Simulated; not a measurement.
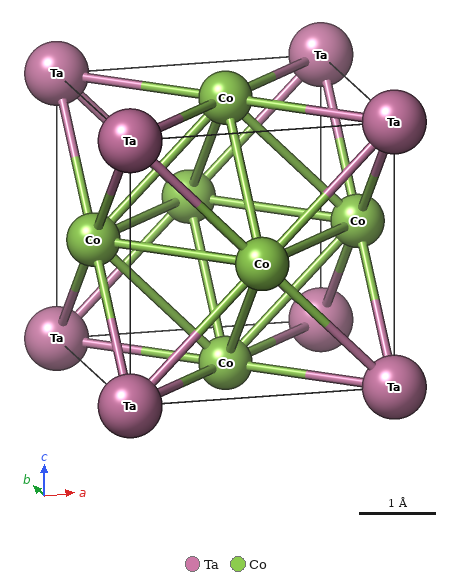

Normal modes of crystalline TaCo₃, space group Pm-3m (No. 221), at the zone centre. A ball-and-stick model of the cell of the calculation, seen slightly off an axis.

These are results of an electronic-structure code, DFT PBE, scalar-relativistic, plane waves, PAW, not measurements. Settings: plane-wave cutoff 420 eV; k-point mesh 12 × 12 × 12; occupations fermi dirac; smearing width 0.15 eV; no spin polarisation.

The frequencies depend somewhat on the k-mesh and the smearing.

> List the optical modes.

The calculation's cell holds 4 atoms, so there are 9 optical modes, in 3 levels. The optical modes span 2T₁u + T₂u. No level is unstable.

```tsv
level	symmetry	frequency (cm⁻¹)	activity
1	T₁u	163	infrared-active
2	T₂u	229	silent
3	T₁u	252	infrared-active
```

In this calculation the crystal has no gap, so free carriers would screen its infrared response.

The modes drawn as arrows (one member of each degenerate set):

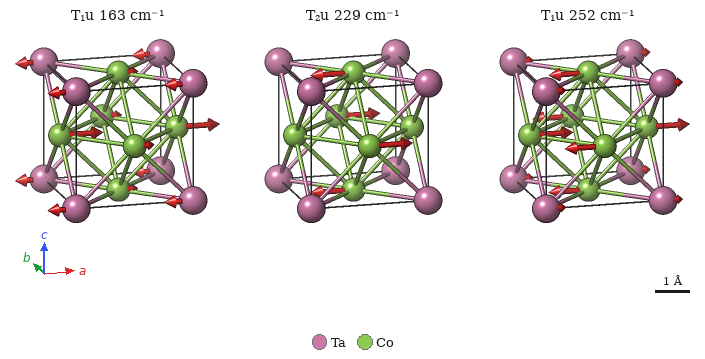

Run time: the PBE phonon run behind this took 29 min (wall time) on one thread of Arm Neoverse V2, with a peak memory of 1.7 GiB. Launch command: `dft run input.yaml --threads 1 --pin off --max-ram 2560MiB --backend cpu --events-out ev --progress --plain --runs-dir out`. The host was shared with other jobs. The program was a development build.
